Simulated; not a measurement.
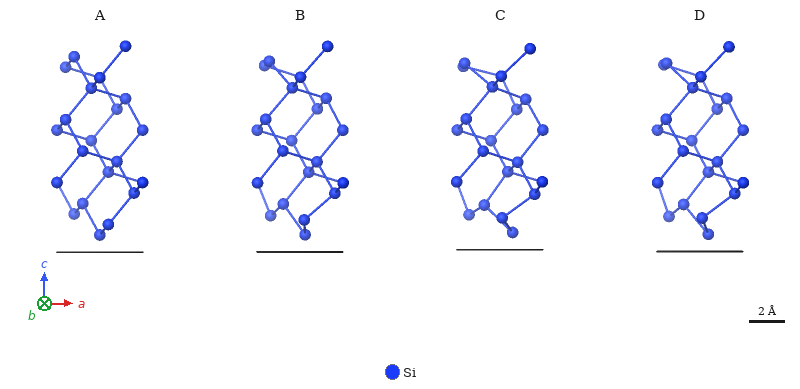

4 geometries from one relaxation of a slab of composition Si (cut from the Fd-3m phase), in shuffled order. The picture is a ball-and-stick view of the cell of the calculation, outlined in the plane, without the vacuum (origin shifted), seen along the b axis.

Case: (2 1 0) slab, atoms relaxed. The slab is the (2 1 0) face of Si.

Method: DFT PBEsol, scalar-relativistic, plane waves, PAW. Set-up: plane-wave cutoff 420 eV; k-point mesh 7 × 6 × 1; occupations gaussian; smearing width 0.05 eV; no spin polarisation; dipole correction; atoms relaxed in a fixed cell; force threshold 0.02 eV/Å; at most 60 steps.

Order the frames from highest to lowest energy.

Answer. A, B, D, C. They are steps 0, 2, 3, 8, at +2.388 eV per cell of the calculation, +0.681 eV per cell of the calculation, +0.163 eV per cell of the calculation relative to the last. Over 7 accepted moves (8 points after the start) the energy falls by 2.388 eV per cell of the calculation. The largest force component goes from 0.79 to 0.0044 eV/Å. The line search rejected the trial step at point 5 of the run, counted from 0. The largest moves relative to the layer's centre, 0.81 Å, are those of Si atoms. The cell stays as it was. Some distances before and after: Si–Si 3.842 → 2.736 Å, Si–Si 2.353 → 2.522 Å, Si–Si 2.353 → 2.426 Å, Si–Si 2.353 → 2.397 Å. Bond angles that change, for instance: Si–Si–Si 109.5° → 143.1°, Si–Si–Si 109.5° → 83.0°, Si–Si–Si 109.5° → 88.2°.

Timing: the PBEsol relaxation behind this (19 atoms in its input) needed 6.8 min of wall time on 2 threads of Intel Xeon Platinum 8488C (Sapphire Rapids), with a peak memory of 1.6 GiB. Command: `dft run input.yaml --threads 2 --pin off --max-ram 5120MiB --backend cpu --events-out ev --progress --plain --runs-dir out`. The host was shared with other jobs. The program was a development build.
